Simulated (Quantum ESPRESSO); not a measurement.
# Run report: Gd, band-structure run (part 3 of 3)

Continued. System: Gd (2 atoms in the cell). Method: Kohn-Sham DFT of a periodic cell, AM05, SSSP 1.3 efficiency PBE, spin-polarised (Quantum ESPRESSO 7.5); cutoff 748.31 eV, 8×8×5 k-mesh, fermi-dirac of 0.05 eV, collinear spins. The structure derives from an entry of the Crystallography Open Database.

Geometry of the input (Å; fractional positions):
```
3.6360  0.0000  0.0000
-1.8180  3.1489  0.0000
0.0000  0.0000  5.7826
Gd 0.6667  0.3333  0.7500
Gd 0.3333  0.6667  0.2500
```

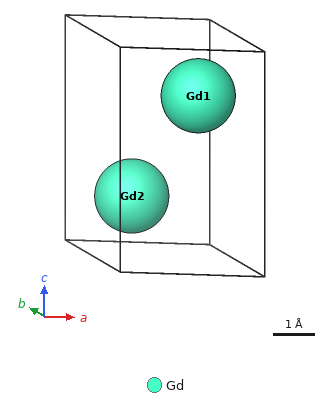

**Figure 1.** The structure as given in the input (spheres-only view of the cell of the calculation, seen slightly off an axis; atoms are numbered from 1 in the order of the input). An atom can appear more than once, as a periodic image.

### Notes

Further notes kept with the run: potentials made for another functional; eigenvalues not converged. Points of doubt noted for this run: potentials made for another functional.

Run time: the AM05 band structure behind this (2 atoms in its input) needed 5.8 min (wall time) on one thread of AMD EPYC 7B13 (Zen 3). The host was shared, so the time is rough.
